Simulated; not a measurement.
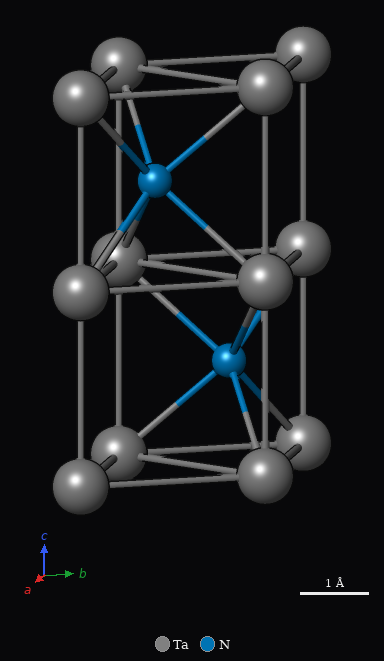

Phonons of a crystal of TaN relaxed at 3 GPa, at the zone centre. A ball-and-stick model of the cell of the calculation, seen slightly off an axis.

Computed with DFT PBEsol, scalar-relativistic, plane waves, PAW. (plane-wave cutoff 420 eV; k-point mesh 18 × 18 × 8; occupations fermi dirac; smearing width 0.15 eV; target pressure 3 GPa; no spin polarisation)

The frequencies depend somewhat on the k-mesh and the smearing.

### Which optical modes does it have, at what frequencies, and is it stable there?

The calculation's cell holds 4 atoms, so there are 9 optical modes, in 6 levels. The optical modes span E₂u + B₂u + E₁u + E₂g + A₂u + B₁g. No level is unstable.

```json
{"level": "1", "symmetry": "E₂u", "frequency (cm⁻¹)": "150", "activity": "silent"}
{"level": "2", "symmetry": "B₂u", "frequency (cm⁻¹)": "263", "activity": "silent"}
{"level": "3", "symmetry": "E₁u", "frequency (cm⁻¹)": "429", "activity": "infrared-active"}
{"level": "4", "symmetry": "E₂g", "frequency (cm⁻¹)": "511", "activity": "Raman-active"}
{"level": "5", "symmetry": "A₂u", "frequency (cm⁻¹)": "512", "activity": "infrared-active"}
{"level": "6", "symmetry": "B₁g", "frequency (cm⁻¹)": "572", "activity": "silent"}
```

In this calculation the crystal has no gap, so free carriers would screen its infrared response.

The modes drawn as arrows (one member of each degenerate set):

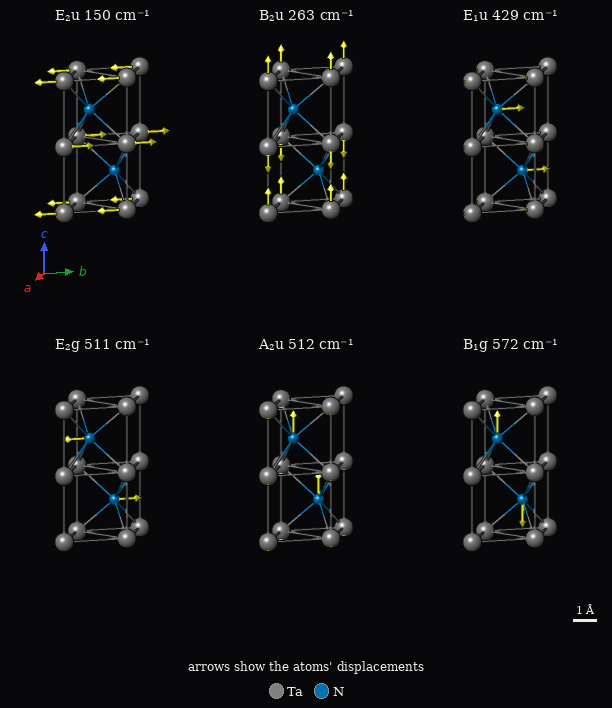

The PBEsol phonon run behind this took 5 min of wall time on one thread of Intel Xeon Platinum 8259CL (Skylake/Cascade Lake), with a peak memory of 2.1 GiB. Launch command: `dft run input.yaml --threads 1 --pin off --max-ram 3072MiB --backend cpu --events-out ev --progress --plain --runs-dir out`. The host was shared, so the time is rough. The program was a development build.
